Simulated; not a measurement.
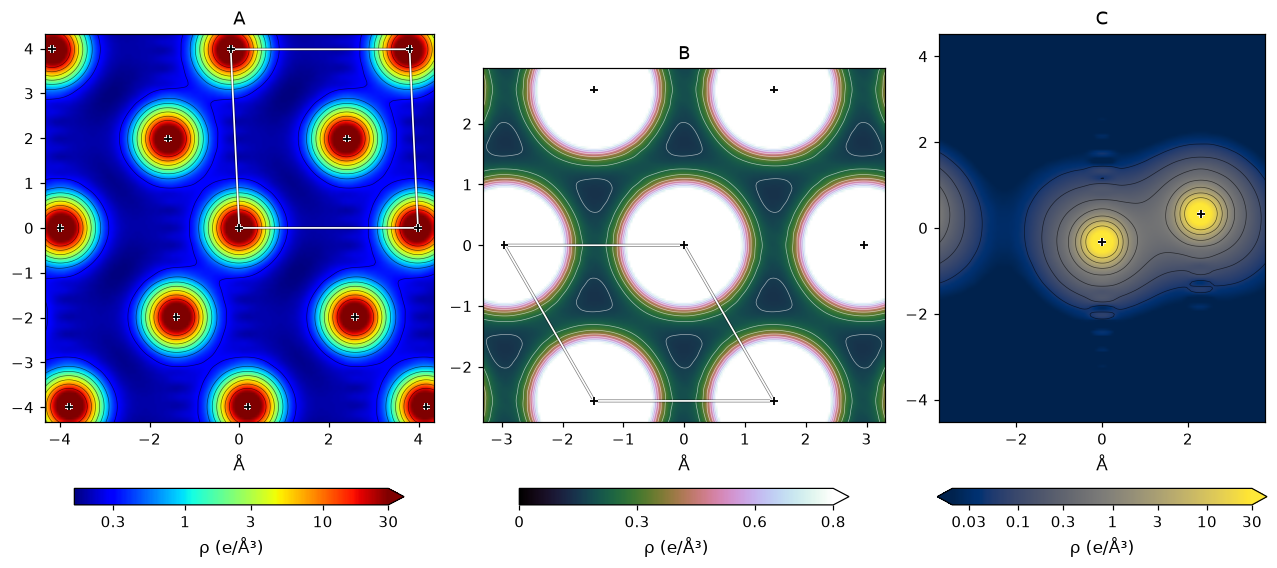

The valence charge density (pseudo) of 3 systems, each on a plane through atoms (crosses mark nuclei in the plane).

Method: DFT PBEsol, scalar-relativistic, plane waves, PAW.

System 1: Cu, the (010) plane of the conventional cell. Space group C2/m; a cell that goes back to a database of computed crystals (as listed there, or changed since), not necessarily the ambient phase; computed without spin polarisation.

```cif
data_structure
_symmetry_space_group_name_H-M 'P 1'
_symmetry_Int_Tables_number 1
_cell_length_a 3.9876
_cell_length_b 2.8856
_cell_length_c 3.9876
_cell_angle_alpha 90.000
_cell_angle_beta 92.711
_cell_angle_gamma 90.000
_cell_volume 45.83
loop_
_atom_site_label
_atom_site_type_symbol
_atom_site_fract_x
_atom_site_fract_y
_atom_site_fract_z
_atom_site_occupancy
Cu1 Cu 0.18731 0.50000 0.75008 1
Cu2 Cu 0.68731 0.00000 0.75008 1
Cu3 Cu 0.31269 0.00000 0.24992 1
Cu4 Cu 0.81269 0.50000 0.24992 1
```

System 2: Ge (slab), the (110) plane of the calculation cell, a cut from vacuum to vacuum. 

System 3: Ag, the (001) plane of the conventional cell. Space group P6₃/mmc; changed on purpose from its base cell (strain +0.030 along x and y, +0.000 along z, atoms carried along); computed pressure about −6 GPa in this cell.

```
Ag
1.0
     2.95708    0.00000    0.00000
    -1.47854    2.56091    0.00000
     0.00000    0.00000    9.33806
Ag
4
Direct
  0.33333 0.66667 0.25000
  0.66667 0.33333 0.75000
  0.00000 0.00000 0.00000
  0.00000 0.00000 0.50000
```

Question: Match each panel to its system.

Answer: Panel A is system 1, Cu: the plane holds Cu. Cu–Cu (2.43 Å): the density is about 0.34 e/Å³ at the midpoint. Panel B is system 3, Ag: the plane holds Ag. Ag–Ag (2.96 Å): ρ at the midpoint is about 0.19 e/Å³. Panel C is system 2, Ge: the plane holds Ge. Ge–Ge (2.39 Å): ρ is about 0.53 e/Å³ halfway.

Wall time of the runs: PBEsol cell relaxation (2 atoms), 3.8 s on 4 threads; PBEsol single point (2 runs, 2 to 4 atoms), 6 to 21 s each on 2 threads. They ran on Intel Xeon 6975P-C (Granite Rapids) or Intel Xeon Platinum 8488C (Sapphire Rapids). Launch command of the longest: `dft run input.yaml --threads 2 --pin off --max-ram 5120MiB --backend cpu --events-out ev --progress --plain --runs-dir out`. The times give a sense of scale, and aren't a controlled comparison. The hosts were shared with other jobs. The program was a development build.
